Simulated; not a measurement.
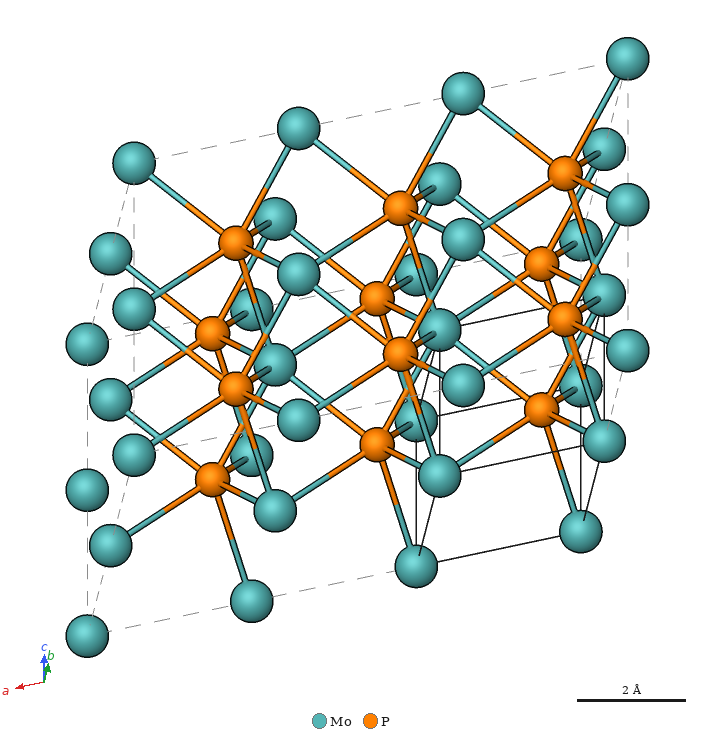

The figure gives a ball-and-stick picture of the atoms, viewed from a general direction. A 3×2×2 array of cells is drawn; the conventional unit cell has the solid edges. Cell: a = 3.306 Å, b = 3.306 Å, c = 3.156 Å, α = 90.00°, β = 90.00°, γ = 120.00°.

The stoichiometry is MoP. The atoms follow space group P-6m2 (No. 187); the Bravais lattice is primitive hexagonal. Among the common structure types it is tungsten carbide (WC) type. Cell content 1 Mo, 1 P; Z = 1. The neighbours of Mo are six P in a trigonal prismatic arrangement at about 2.5 Å. P bonds to six Mo in a trigonal prismatic arrangement at about 2.5 Å. Some metal-metal contacts may not be counted. The bonds build a three-dimensional framework.

Origin of the cell: a structure based on an entry of the Crystallography Open Database. It was relaxed with DFT PBE, scalar-relativistic, plane waves, PAW under a constraint or pressure on the cell, so some stress remains.

At this level of theory the cell isn't at rest (stretched, at -5 GPa), so its distances can differ from those at equilibrium, the more so the softer the solid.

The PBE cell relaxation behind this (2 atoms in its input) took 47 s on one thread of Intel Xeon Platinum 8488C (Sapphire Rapids), with a peak memory of 0.53 GiB. The command was `dft run input.yaml --threads 1 --pin off --max-ram 2560MiB --backend cpu --events-out ev --progress --plain --runs-dir out`. The host was shared, so the time is rough. The program was a development build.
